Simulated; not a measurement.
System: K₂Se, space group Fm-3m (No. 225).

Starting cell:
```cif
data_structure
_symmetry_space_group_name_H-M 'P 1'
_symmetry_Int_Tables_number 1
_cell_length_a 5.4278
_cell_length_b 5.4278
_cell_length_c 5.4278
_cell_angle_alpha 60.000
_cell_angle_beta 60.000
_cell_angle_gamma 60.000
_cell_volume 113.07
loop_
_atom_site_label
_atom_site_type_symbol
_atom_site_fract_x
_atom_site_fract_y
_atom_site_fract_z
_atom_site_occupancy
K1 K 0.25000 0.25000 0.25000 1
K2 K 0.75000 0.75000 0.75000 1
Se1 Se 0.00000 0.00000 0.00000 1
```

One of the inputs:
```
crystal:
  lattice:
    - [0.0, 3.8634179593, 3.8634179593]
    - [3.8634179593, 0.0, 3.8634179593]
    - [3.8634179593, 3.8634179593, 0.0]
  atoms:
    - { symbol: K, position: [0.25, 0.25, 0.25] }
    - { symbol: K, position: [0.75, 0.75, 0.75] }
    - { symbol: Se, position: [0.0, 0.0, 0.0] }
kpoints:
  mp_grid: { grid: [6, 6, 6] }
scf:
  occupations: { method: fermi_dirac, width: 0.03 }
hamiltonian:
  xc: lda
  pseudopotentials: { kind: all_electron, datasets: crystal }
output:
  forces: true
  stress: true
  eigenvalues: true
  efg: { contact_densities: true }
```

Command:
```bash
dft run input.yaml --threads 1 --pin off --max-ram 4096MiB --backend cpu --events-out ev --progress --plain --runs-dir out
```

Computed with an electronic-structure code: periodic Kohn-Sham DFT of a crystal at fixed atoms, scaled to the stated factor times the given cell; pressure positive in compression. Level: LDA.

- method: all-electron PAW
- relativity: scalar
- k mesh: 6×6×6
- occupations: Fermi–Dirac
- smearing width: 0.03 eV
- nucleus: Gaussian

V(given) is 37.69 Å³/atom.

What does the calculation give for the pressure against V/V(given)? The V/V(given) takes the values 0.96, 0.99, 1.02, 1.06.

The pressure falls from −0.873 GPa at V/V(given) 0.96 to −2.167 GPa at 1.06.

```csv
V/V(given),pressure (GPa)
0.96,-0.873
0.99,-1.346
1.02,-1.740
1.06,-2.167
```

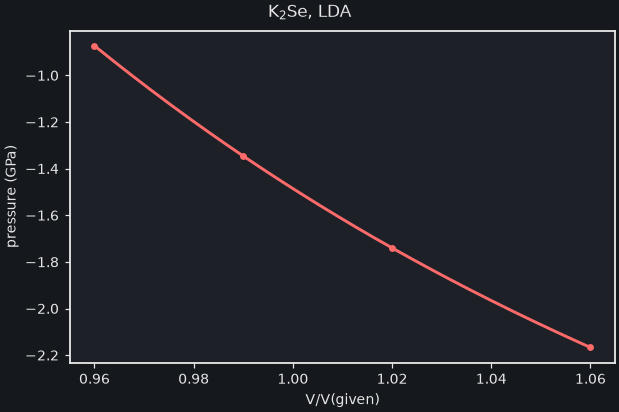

Limits of the calculation: the volumes run don't bracket the minimum of the energy, so any equilibrium value is extrapolated.

Run times: 4 timed runs behind this (inputs of 3 atoms) needed 3.8 to 4.2 s of wall time each, on one thread of Arm Neoverse V1. The hosts were shared with other jobs. The program was a development build.
